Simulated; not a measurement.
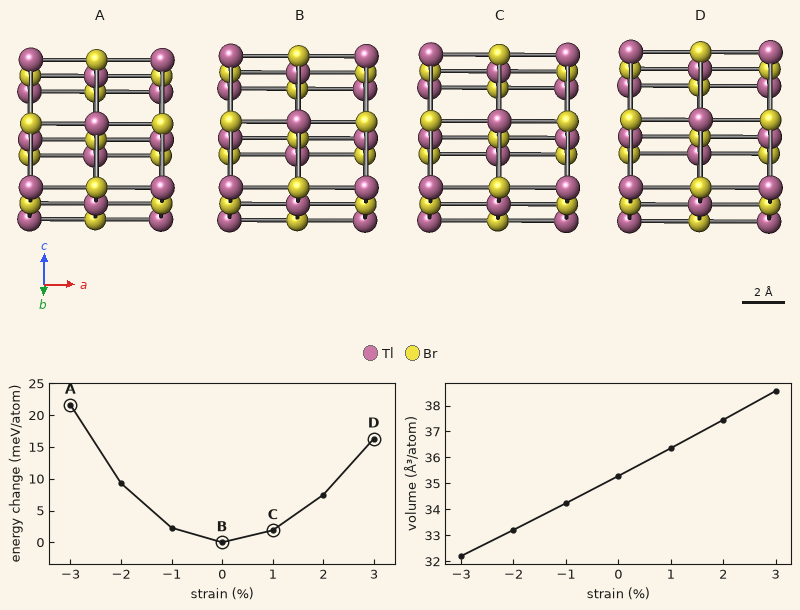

Members of a series of calculations on crystalline TlBr (set up in Fm-3m), marked on the first curve. A ball-and-stick model of the conventional cell (2 times the calculation's cell), seen from a free direction. Lengths and directions refer to the drawn axes.

Level of theory: DFT PBEsol, scalar-relativistic, plane waves, PAW. Set-up: plane-wave cutoff 420 eV; k-point mesh 6 × 6 × 4; occupations gaussian; smearing width 0.02 eV; no spin polarisation.

Q: Describe the series.

A: Equal strain along all axes, cell held, atoms relaxed. A (strain −3.0 %): energy change 21.7 meV/atom, volume 32.20 Å³ per atom. B (strain 0.0 %): energy change 0.0 meV/atom, volume 35.29 Å³ per atom. C (strain 1.0 %): energy change 1.9 meV/atom, volume 36.36 Å³ per atom. D (strain 3.0 %): energy change 16.3 meV/atom, volume 38.56 Å³ per atom. The rest compares A with D. The volume changes by +19.7 %, with a = b = c 6.363 → 6.757 Å (+6.2 %). Among the bonded contacts that change: Br–Tl 3.182 → 3.378 Å.

Run times: 7 of the runs behind this (PBEsol single point; inputs of 4 atoms) took 8.4 to 9.7 s of wall time each (median 9 s), on one thread (processor not recorded). The program was a development build.
